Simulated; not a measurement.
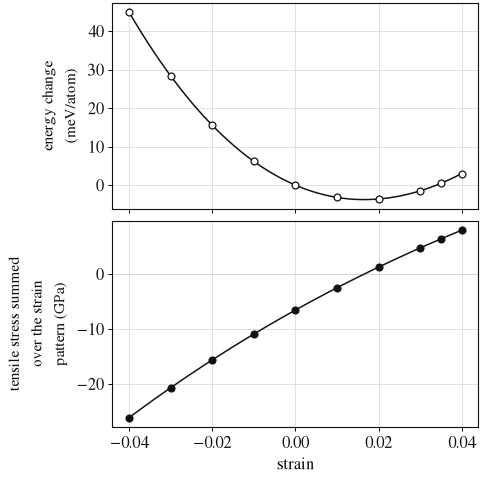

Method: homogeneous strain of a crystal along one Voigt pattern with engineering shear, fractional coordinates fixed, by plane-wave density functional theory with PAW datasets, free energies less that of the undisturbed cell; scalar-relativistic. Level: PBE, no spin polarisation.

- wave cutoff: 420 eV
- k mesh: 12×12×6
- occupations: Gaussian
- smearing width: 0.05 eV
- k shift: (0, 0, 0) (mesh steps)
- start: as given
- strain pattern: (0, 1, 0, 0, 0, 0) (xx yy zz yz xz xy with engineering shear)

Starting cell:
```xyz
4
Lattice="3.1800 0.0000 0.0000 -1.5900 2.7540 0.0000 0.0000 0.0000 5.1660" Properties=species:S:1:pos:R:3 pbc="T T T"
Ga    0.0000    1.8360    0.0000
Ga    1.5900    0.9180    2.5830
N     0.0000    1.8360    1.9373
N     1.5900    0.9180    4.5203
```

Energy change and tensile stress summed over the strain pattern against strain for GaN, space group P6_3mc (No. 186).

The energy falls towards positive values, so the start isn't a stationary minimum along this path. The energy change is 44.89 meV/atom at strain −0.040 and 2.99 meV/atom at 0.040; the lowest computed point is at strain 0.020 (−3.61 meV/atom). The tensile stress summed over the strain pattern rises from −26.2 GPa at strain −0.040 to 8.0 GPa at 0.040, and changes sign near 0.017. The slope of stress against strain at the start, which at zero pressure is the clamped-ion constant C22, is 421 GPa.

Limits of the calculation: reference crystal is not relaxed.

Timing: 10 of the runs behind this (PBE single point; inputs of 4 atoms) needed 2.5 to 7.3 s of wall time each (median 7 s), on 1 to 2 threads of Arm Neoverse V2 (where recorded). Launch command of the longest: `dft run input.yaml --threads 1 --pin off --max-ram 1228MiB --backend cpu --events-out ev --progress --plain --runs-dir out`. Some hosts were shared, so the times are rough. The program was a development build.
